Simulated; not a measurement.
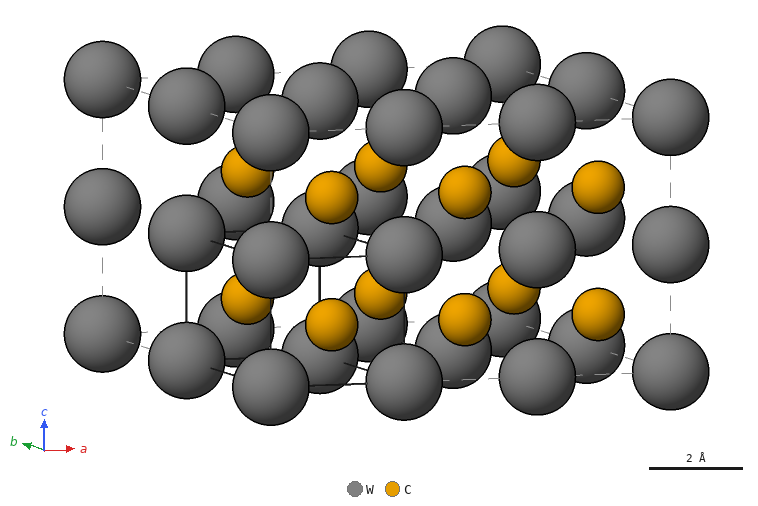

Figure: spheres-only view from a general direction. The structure is repeated 3×2×2 times; solid lines mark one conventional unit cell.

WC, space group P3m1 (No. 156), a = 2.90 Å, b = 2.90 Å, c = 2.83 Å, α = 90.00°, β = 90.00°, γ = 120.00°.

The calculation: DFT PBEsol, scalar-relativistic, plane waves, PAW, with plane-wave cutoff 420 eV, k-point mesh 18×18×16, Gaussian smearing of 0.15 eV, no spin polarisation.

> Is the electronic structure metallic or gapped?

A metal: bands cross the Fermi level.

> State the hydrostatic pressure.

The computed pressure is 19.5 GPa (compressed: it would expand). The stress isn't hydrostatic: its largest component is 20.2 GPa in size.

Starting structure: a measured structure from the Crystallography Open Database. The cell was then strained or its atoms displaced on purpose. It was the input of a calculation with the program.

At this level of theory the run's own cell isn't at rest (compressed, at 19 GPa and force components up to 4.9 eV/Å), so its distances can differ from those at equilibrium, the more so the softer the solid.

Timing: the PBEsol single point behind this (2 atoms in its input) needed 8.1 s of wall time on one thread of Intel Xeon 6975P-C (Granite Rapids), with a peak memory of 0.5 GiB. The host was shared, so the time is rough. The program was a development build.
